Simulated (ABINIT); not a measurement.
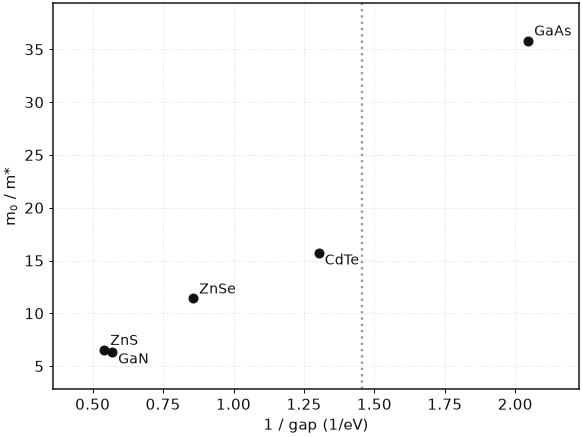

Inverse electron mass at the conduction-band bottom at Γ (harmonic mean of the principal masses, from density-functional perturbation theory in ABINIT) against the inverse direct gap on the same cell, functional and potentials, for zincblende compounds. No spin polarisation, no spin-orbit coupling; potentials: PseudoDojo NC SR LDA v0.4.1 standard, PseudoDojo NC SR PBE v0.4.1 standard and PseudoDojo NC SR PBEsol v0.4.1 standard.

| compound | functional | a (Å) | gap at Γ (eV) | m*/m0 |
| --- | --- | --- | --- | --- |
| GaAs | LDA | 5.601 | 0.489 | 0.0279 |
| CdTe | PBE | 6.482 | 0.768 | 0.064 |
| ZnSe | PBEsol | 5.668 | 1.168 | 0.088 |
| GaN | PBE | 4.507 | 1.759 | 0.158 |
| ZnS | LDA | 5.404 | 1.851 | 0.153 |

> InP (PBE, a = 5.869 Å) has a gap of 0.687 eV (dotted line). Estimate its electron mass.

The two-band k·p rule m0/m* = 1 + Ep/Eg turns each pair into an energy Ep: GaAs 17.0, CdTe 11.3, ZnSe 12.2, GaN 9.4 and ZnS 10.3 eV, with a median of 11.3 eV. Ep varies from compound to compound, so the gap fixes the mass only roughly. With the median, m*/m0 = 1/(1 + 11.3/0.687) = 0.057. The run gives 0.054 (Ep = 12.1 eV), so the estimate is 7 % high.

This Ep is only what the two-band rule gives at this level of theory; tabulated Kane energies are larger. An understated gap makes such a mass too light. Spin-orbit coupling is left out, which matters for Te, In, Se and As. InP and CdTe: the cell was built from a pattern and not relaxed, so its bond lengths can be off. GaAs: the cell was built by a generator and isn't the measured one. The usual form of GaN is wurtzite.

Time and hardware: 12 timed runs behind this (inputs of 2 atoms) took 19 s to 6 min of wall time each (median 36 s), on 1 to 4 threads or MPI ranks of various AMD EPYC, Arm Neoverse and Intel Xeon processors. Of these: PBEsol single point, 21 s on 4 MPI ranks; PBE single point (3 runs), 19 s to 2.8 min each on one thread; LDA single point (2 runs), 27 to 43 s each on one thread. Launch command of the longest: `abinit run.abi > log 2>&1`. The times give a sense of scale, and aren't a controlled comparison. The hosts were shared with other jobs.
